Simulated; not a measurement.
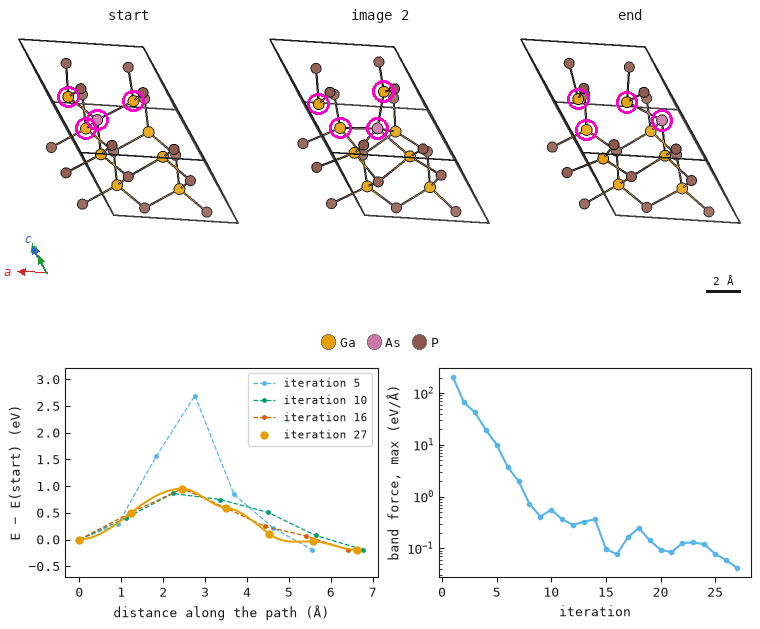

A nudged-elastic-band calculation for a defect cell of composition Ga₈AsP₆ (15 atoms in the cell). Images are numbered from 0 (start) to 6 (end). The plot follows the band through its iterations. Style: ball-and-stick. Shown: the reduced simulation cell (origin moved), from a free direction. The atoms that move most are ringed. Lengths and directions refer to the drawn axes. Bonds to atoms that aren't drawn are left out.

These are results of an electronic-structure code, DFT PBE, scalar-relativistic, plane waves, PAW, not measurements. Set-up: plane-wave cutoff 420 eV; k-point mesh 2 × 2 × 2; Gaussian smearing 0.02 eV; 5 movable images; climbing image.

Judge this run.

Answer. The run is converged, with reservations. The band converged in 27 iterations. The largest component of the band force went from 200 to 0.042 eV/Å. The climbing image converged on the top of the path. Its curvatures weren't checked. The first iteration put the highest image at 47.68 eV. Forward barrier 0.95 eV, backward barrier 1.14 eV, with image 2 at the top; the reaction energy is −0.19 eV.

Limits of the set-up: the k-point mesh may be coarse for a cell with partly filled bands; the periodic images lie only 7.8 Å apart, so the values are limited by the cell's size.

Cost: 9.4 min on 4 threads of Intel(R) Xeon(R) Platinum 8375C CPU @ 2.90GHz (Ice Lake), on a shared host, peak memory 1.7 GiB.
